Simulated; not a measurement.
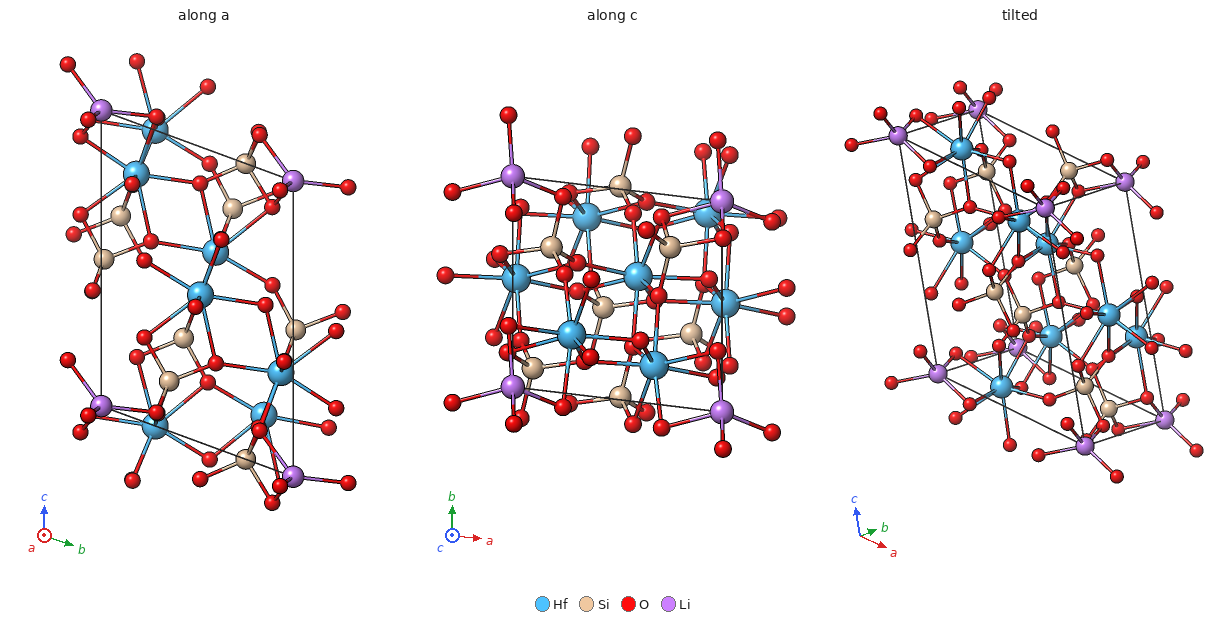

The image is a ball-and-stick drawing of a crystal, viewed along the a axis, along the c axis and slightly off an axis. The simulation cell is drawn as a box. A few atoms beyond the faces are included. Cell: a = 6.645 Å, b = 6.645 Å, c = 10.173 Å, α = 109.06°, β = 109.06°, γ = 90.00°.

- The formula is LiHf₆Si₆O₂₄.
- Counting shared atoms by their share gives 1 Li, 6 Hf, 6 Si, 24 O, or 37 atoms.
- About every Hf there are eight O at about 2.1 to 2.4 Å. About every Si there are four O in a distorted tetrahedral arrangement at about 1.6 Å. Li bonds to four O at about 1.8 to 1.9 Å. Not all metal-metal contacts are counted.
- The bonds build a three-dimensional framework.

It goes back to a structure listed in the Materials Project, repeated into a supercell with a point defect put in. The atoms were relaxed in a fixed cell with DFT PBE, scalar-relativistic, plane waves, PAW.

The PBE relaxation behind this (37 atoms in its input) needed 63 s of wall time on 8 threads of Arm Neoverse V1, with a peak memory of 2.8 GiB. The host was shared, so the time is rough. The program was a development build.
